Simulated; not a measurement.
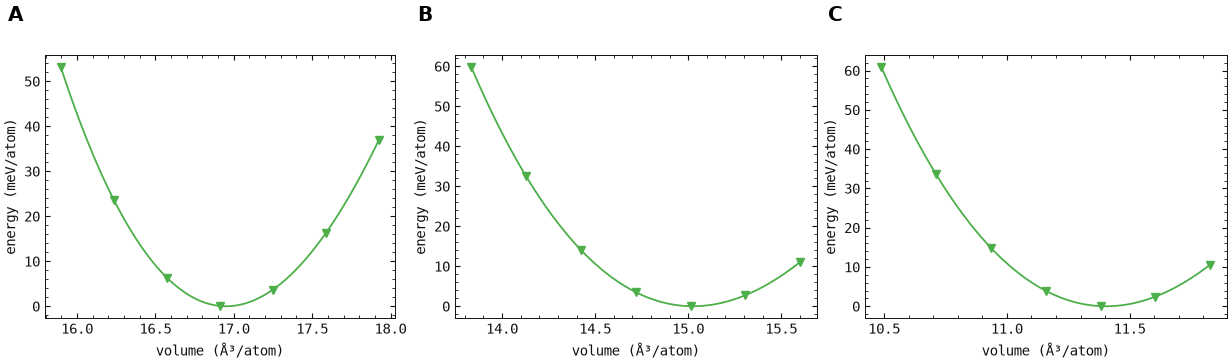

Each panel shows the energy against volume for one of these solids: NbW, Cmmm (No. 65); RuS₂, Pa-3 (No. 205); ZrO₂, P4_2/nmc (No. 137).

How it was computed, with an electronic-structure code: all-electron LAPW DFT, no spin polarisation; energies at scaled volumes of the given cell, shape and fractions fixed, counted from the fit's minimum, third-order Birch-Murnaghan fit. Level: PBE.

**Match the panels to the solids.**

A is NbW (energy from 0.07 meV/atom to 53.09 meV/atom, V0 16.95 Å³/atom, B0 232 GPa); B is RuS₂ (energy from 0.00 meV/atom to 59.77 meV/atom, V0 15.03 Å³/atom, B0 173 GPa); C is ZrO₂ (energy from 0.03 meV/atom to 60.84 meV/atom, V0 11.4 Å³/atom, B0 230 GPa).

For NbW, limits of the calculation: the atomic fractions, and in a volume scan the shape, are frozen while scaling, which makes layered, chain and framework solids too stiff.

For RuS₂, limits of the calculation: the atomic fractions, and in a volume scan the shape, are frozen while scaling, which makes layered, chain and framework solids too stiff.

For ZrO₂, limits of the calculation: the atomic fractions, and in a volume scan the shape, are frozen while scaling, which makes layered, chain and framework solids too stiff.

Cost: 3 timed runs behind this (PBE equation of state; inputs of 2 to 12 atoms) needed 1.7 to 5.8 min of wall time each, on 1 to 8 threads of various Intel Xeon processors. The hosts were shared, so the times are rough. The program was a development build.
